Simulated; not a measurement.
# Calculations on ZnS

Part 1: Vibrations

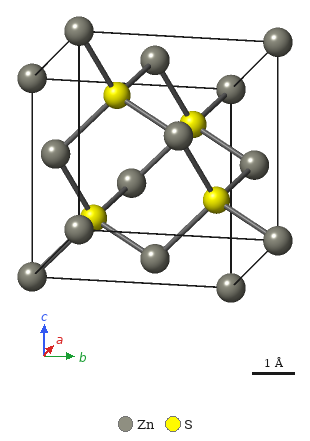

Normal modes of solid ZnS relaxed at 40 GPa, at the zone centre. The picture is a ball-and-stick view of the conventional cell (4 times the calculation's cell), seen from a free direction. Lengths and directions refer to the drawn axes.

All numbers below come from an electronic-structure code, DFT PBE, scalar-relativistic, plane waves, PAW.

Input
```yaml
crystal:
  lattice:
    - [0.0, 2.464678812, 2.464678812]
    - [2.464678812, 0.0, 2.464678812]
    - [2.464678812, 2.464678812, 0.0]
  atoms:
    - { symbol: Zn, position: [0.0, 0.0, 0.0] }
    - { symbol: S, position: [0.75, 0.75, 0.75] }
basis:
  ecutwfc: 420
kpoints:
  mp_grid: { grid: [10, 10, 10] }
hamiltonian:
  xc: pbe
scf:
  occupations: { method: fixed }
output:
  eigenvalues: true
phonons:
  method: dfpt
  dielectric: true
  rigid_motions: translations
  eigenvectors: true
```

Run as
```bash
dft run input.yaml --threads 1 --pin off --max-ram 3072MiB --backend cpu --events-out ev --progress --plain --runs-dir out
```

Frequencies are those without the non-analytic (LO–TO) term.

List the optical modes.

The calculation's cell holds 2 atoms, so there are 3 optical modes, in 1 level. The optical modes span T₂. No level is unstable.

| level | symmetry | frequency (cm⁻¹) | activity |
| --- | --- | --- | --- |
| 1 | T₂ | 420 | infrared- and Raman-active |

The modes drawn as arrows (one member of each degenerate set):

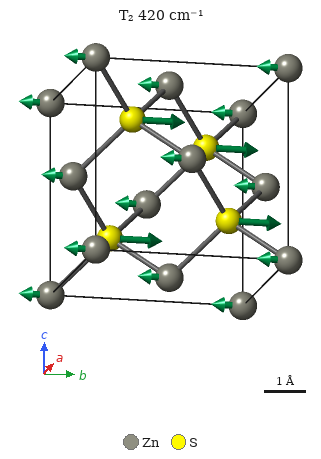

Part 2: Softest mode

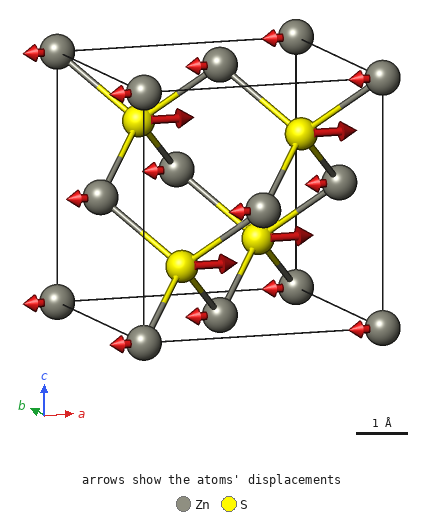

The lowest optical mode of crystalline ZnS relaxed at 25 GPa, space group F-43m (No. 216), at the zone centre. The red arrows are the displacements of the atoms (eigenvector over the root of the mass), of arbitrary overall length and sign. Style: ball-and-stick. Shown: the conventional cell (4 times the calculation's cell), slightly off an axis. Lengths and directions refer to the drawn axes.

Computed with DFT PBEsol, scalar-relativistic, plane waves, PAW. Set-up: plane-wave cutoff 420 eV; k-point mesh 10 × 10 × 10; occupations fixed; target pressure 25 GPa; no spin polarisation.

Frequencies are those without the non-analytic (LO–TO) term.

Is this crystal at a minimum with respect to the drawn distortion?

Yes: this softest mode has a real frequency, and so have all others here. That speaks for this wave vector alone: the rest of the zone isn't judged here. This is the T₂ mode (triply degenerate; one member of the set is drawn) at 48.0 meV, the only optical level, infrared- and Raman-active by symmetry. The S sublattice moves against the Zn sublattice, along a; the kinetic energy is shared as S 67 %, Zn 33 %. Its infrared intensity is 8.8 (D/Å)²/amu for the set. The value is the transverse one; the longitudinal partner lies at 426 cm⁻¹.

Part 3: Softest mode

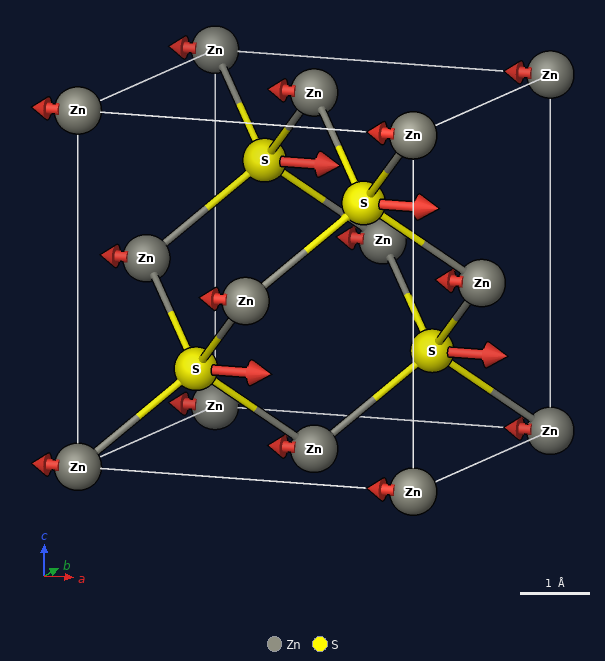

The lowest optical mode of a crystal of ZnS relaxed at 4 GPa, space group F-43m (No. 216), at the zone centre. The red arrows are the displacements of the atoms (eigenvector over the root of the mass), of arbitrary overall length and sign. A ball-and-stick model of the conventional cell (4 times the calculation's cell), seen slightly off an axis. Lengths and directions refer to the drawn axes.

All numbers below come from DFT PBEsol, scalar-relativistic, plane waves, PAW. Set-up: plane-wave cutoff 420 eV; k-point mesh 10 × 10 × 10; occupations fixed; target pressure 4 GPa; no spin polarisation.

Frequencies are those without the non-analytic (LO–TO) term.

**Is the structure stable against all modes at this point?**

Yes: this softest mode has a real frequency, and so have all others here. That speaks for this wave vector alone: the rest of the zone isn't judged here. This is the T₂ mode (triply degenerate; one member of the set is drawn) at 9.0 THz, the only optical level, infrared- and Raman-active by symmetry. The S sublattice moves against the Zn sublattice, along a; the kinetic energy is shared as S 67 %, Zn 33 %. Its infrared intensity is 11 (D/Å)²/amu for the set. The value is the transverse one; the longitudinal partner lies at 357 cm⁻¹.

Wall time of the runs: PBE phonon run, 67 s; PBEsol phonon run (2 runs), 61 to 82 s each. They ran on one thread of Intel Xeon at 2.7 GHz. This isn't a like-for-like benchmark. The hosts were shared, and the program was a development build.
